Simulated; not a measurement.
Read the following structure.

```yaml
crystal:
  lattice:
    - [2.45923, 0.00000, 0.00000]
    - [-1.22961, 2.12976, 0.00000]
    - [0.00000, 0.00000, 11.05566]
  atoms:
    - { symbol: C, position: [0.33333, 0.66667, 0.83331] }
    - { symbol: C, position: [0.00000, 0.00000, 0.83335] }
    - { symbol: C, position: [0.00000, 0.00000, 0.16665] }
    - { symbol: C, position: [0.66667, 0.33333, 0.16669] }
    - { symbol: C, position: [0.66667, 0.33333, 0.49998] }
    - { symbol: C, position: [0.33333, 0.66667, 0.50002] }
```

Question: What would you see if this were drawn?

Answer: The element is carbon. Its lattice is rhombohedral (trigonal R), its space group R-3m (No. 166). The cell holds six atoms. Each C atom is coordinated by three C in a trigonal planar arrangement at 1.42 Å. The contacts within bonding distance build C layers parallel to (001).

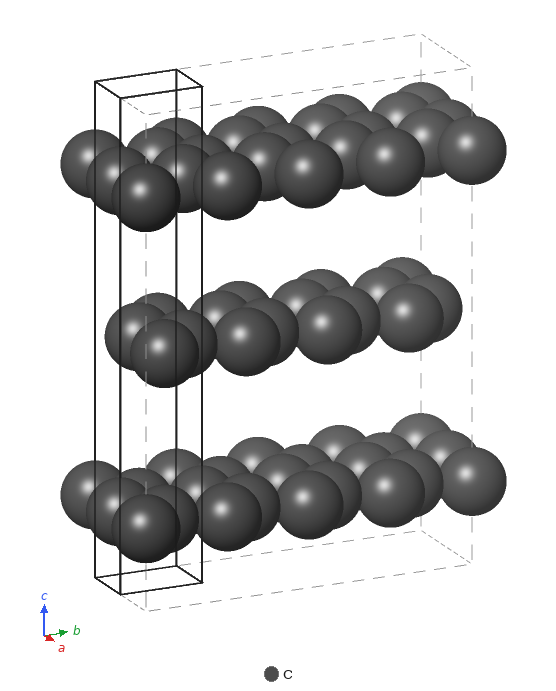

Space-filling drawing of the structure, looking slightly off an axis. One conventional unit cell is drawn solid; the view covers 2×4×1 cells. Colours: carbon dark grey.

Origin of the cell: a structure as deposited in the Crystallography Open Database. Earlier steps of the study may have refined or changed the cell and positions. The program was used for an electronic-structure calculation on it.

Timing: the PBEsol phonon run behind this took 3.2 min of wall time on one thread of Intel Xeon at 2.7 GHz, with a peak memory of 1.7 GiB. Command: `dft run input.yaml --threads 1 --pin off --max-ram 3072MiB --backend cpu --events-out ev --progress --plain --runs-dir out`. The host was shared with other jobs. The program was a development build.
